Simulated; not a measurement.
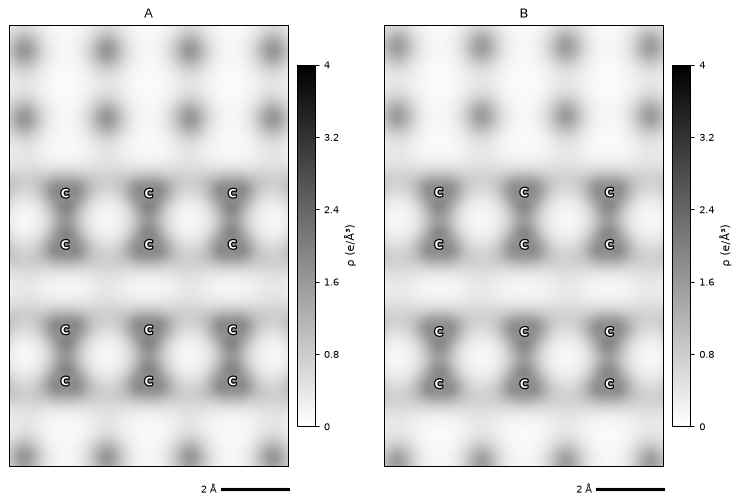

C. The valence electron density of two cells that differ in size, on the (100) plane of each (indices in the axes of the calculation cell), at one length scale and on one colour scale; one has 5.7 and the other 6.0 Å³ an atom.

All numbers below come from Kohn-Sham DFT of a periodic cell, PBE, built-in PAW large core.

In a PAW calculation such maps are meaningful between the atoms, not at the nuclei.

The larger cell:

```xyz
12
Lattice="2.5716 0.0000 0.0000 -1.2858 2.2270 0.0000 0.0000 0.0000 12.5980" Properties=species:S:1:pos:R:3 pbc="T T T"
C     1.2858    0.7423    4.4618
C     0.0000    1.4847   10.7609
C     1.2858    0.7423    1.8372
C     0.0000    1.4847    8.1362
C     1.2858    0.7423    6.0366
C     0.0000    1.4847   12.3356
C     1.2858    0.7423    0.2624
C     0.0000    1.4847    6.5614
C     0.0000    0.0000   10.2359
C     0.0000    0.0000    3.9369
C     0.0000    0.0000    8.6611
C     0.0000    0.0000    2.3621
```

The smaller cell: a = 2.522 Å, b = 2.522 Å, c = 12.356 Å, α = 90.00°, β = 90.00°, γ = 120.00°.

Question: Which panel shows the smaller cell, and what does the compression change?

Answer: Panel A is the smaller cell, by 6 % in volume. From the larger cell to the smaller, C–C goes from 1.57 to 1.54 Å, and the density at its midpoint from 1.5 to 1.6 e/Å³; the pressure goes from −21 to 2.1 GPa; the Kohn–Sham gap goes from 4.2 eV to 4.4 eV.

Time and hardware: two timed runs behind this (PBE single point; inputs of 12 atoms) needed 2.4 s of wall time each, on 2 threads of AMD EPYC 7B13 (Zen 3). Launch command: `dft run input.yaml --threads 2 --pin off --max-ram 5120MiB --backend cpu --events-out ev --progress --plain --runs-dir out`. The hosts were shared, and the program was a development build.
